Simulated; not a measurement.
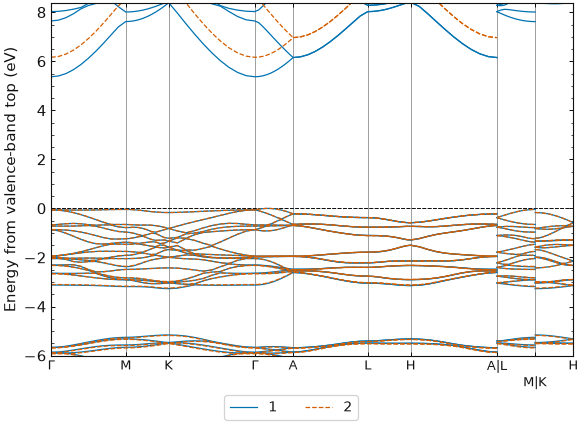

Band structures of SiO2, space group P6_322 (No. 182), 12 atoms in the cell (a = 5.069 Å, c = 8.558 Å (hexagonal axes)), by two methods on the same cell. Each is counted from its own valence-band top.

### Which curve is which? The methods: r2SCAN, LDA.

1 is LDA; 2 is r2SCAN. LDA gives a gap of 5.37 eV along the path and r2SCAN gives a gap of 6.16 eV along the path.

Settings. LDA: built-in PAW, no spin polarisation, no spin-orbit coupling, 6×6×3 k mesh, 420 eV cutoff, Fermi-Dirac smearing of 0.05 eV. r2SCAN: built-in PAW, no spin polarisation, no spin-orbit coupling, 6×6×3 k mesh, 500 eV cutoff, Fermi-Dirac smearing of 0.05 eV.

The PAW data sets were made with another functional. LDA, GGA and most meta-GGA functionals understate gaps. The usual form of SiO2 is α-quartz.

Timing: of two timed runs behind this (inputs of 12 atoms), the shorter needed 41 s of wall time and the longer 44 s, on 4 threads of Intel Xeon at 2.5 GHz (Skylake/Cascade Lake). The hosts were shared, and the program was a development build.
